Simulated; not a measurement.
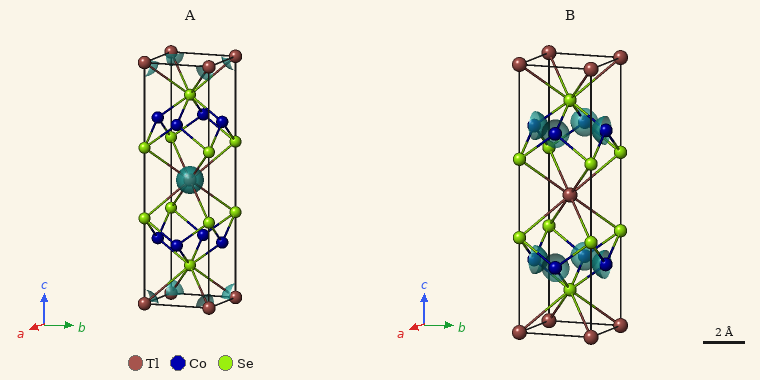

TlCo2Se2: densities of the states in two energy windows, as isosurfaces (each at a level of its own) in the conventional cell.

Space group I4/mmm; not relaxed (largest force 0.7 eV/Å); spin-polarised. Net moment 2.0 μB in the 5-atom cell of the calculation; not all magnetic orders were tried. Spin-orbit coupling, left out here, splits and shifts the levels of such heavy elements, by tenths of an eV up to several eV.

Theory: DFT PBE, scalar-relativistic, plane waves, PAW.

In a PAW calculation such maps are meaningful between the atoms, not at the nuclei.

```cif
data_structure
_symmetry_space_group_name_H-M 'P 1'
_symmetry_Int_Tables_number 1
_cell_length_a 3.8314
_cell_length_b 3.8314
_cell_length_c 13.4401
_cell_angle_alpha 90.000
_cell_angle_beta 90.000
_cell_angle_gamma 90.000
_cell_volume 197.30
loop_
_atom_site_label
_atom_site_type_symbol
_atom_site_fract_x
_atom_site_fract_y
_atom_site_fract_z
_atom_site_occupancy
Tl1 Tl 0.00000 0.00000 0.00000 1
Tl2 Tl 0.50000 0.50000 0.50000 1
Co1 Co 0.00000 0.50000 0.25000 1
Co2 Co 0.50000 0.00000 0.75000 1
Co3 Co 0.50000 0.00000 0.25000 1
Co4 Co 0.00000 0.50000 0.75000 1
Se1 Se 0.00000 0.00000 0.35370 1
Se2 Se 0.50000 0.50000 0.85370 1
Se3 Se 0.50000 0.50000 0.14630 1
Se4 Se 0.00000 0.00000 0.64630 1
```

> Match the panels to the energy ranges (zero at the Fermi level): −11.83 to −11.43 eV and −1.2 to 0.0 eV.

Panel A: −11.83 to −11.43 eV, a separate group of bands, mainly Tl 5d (over 95 %).
Panel B: −1.2 to 0.0 eV, the filled states just under the Fermi level, mainly Co 3d (85 %) and Se 4p (10 %).
The characters are Löwdin shares on a minimal set of atomic orbitals.

Timing: of two timed runs behind this (inputs of 5 atoms), the shorter needed 38 s of wall time and the longer 1.9 min, on 2 threads of Arm Neoverse N1. Launch command: `dft run input.yaml --threads 2 --pin off --max-ram 4096MiB --backend cpu --events-out ev --progress --plain --runs-dir out`. The hosts were shared, and the program was a development build.
